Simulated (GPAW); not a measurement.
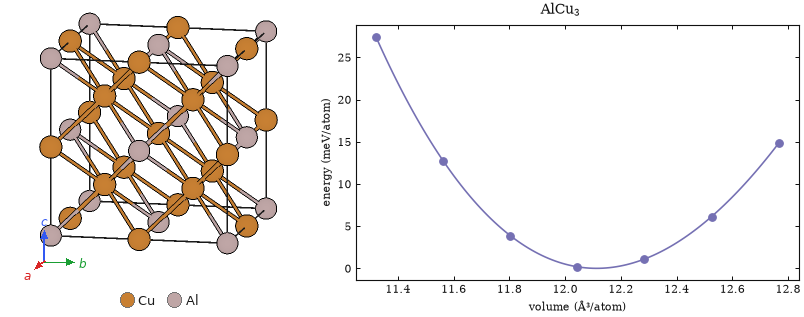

The figure shows the energy against volume for AlCu₃, space group Fm-3m (No. 225). The conventional cell is drawn beside the plot.

The given structure:
```yaml
crystal:
  lattice:
    - [0.00000, 2.88801, 2.88801]
    - [2.88801, 0.00000, 2.88801]
    - [2.88801, 2.88801, 0.00000]
  atoms:
    - { symbol: Cu, position: [0.75000, 0.75000, 0.75000] }
    - { symbol: Cu, position: [0.25000, 0.25000, 0.25000] }
    - { symbol: Cu, position: [0.50000, 0.50000, 0.50000] }
    - { symbol: Al, position: [0.00000, 0.00000, 0.00000] }
```

How it was computed, with GPAW 26.7.0: PAW DFT in plane waves, on a grid or in atomic orbitals, no spin polarisation; energies at scaled volumes of the given cell, shape and fractions fixed, counted from the fit's minimum, third-order Birch-Murnaghan fit. Level: PBEsol.

k mesh 8×8×8; occupations Fermi–Dirac; smearing width 0.05 eV; potentials PAW data sets made by gpaw setup for the functional; wave cutoff 600 eV; program settings basis pw.

How stiff is the solid, and where is its volume at rest?

Answer. A third-order Birch–Murnaghan fit gives V0 = 12.11 Å³/atom, B0 = 149 GPa and B′ = 4.8.

The computed values:

| volume (Å³/atom) | energy (meV/atom) |
| --- | --- |
| 11.32 | 27.43 |
| 11.56 | 12.76 |
| 11.80 | 3.88 |
| 12.04 | 0.18 |
| 12.28 | 1.10 |
| 12.53 | 6.14 |
| 12.77 | 14.82 |

The PBEsol equation of state behind this (4 atoms in its input) needed 4.1 min of wall time on one thread of Arm Neoverse V2. The host was shared with other jobs, which can slow a run.
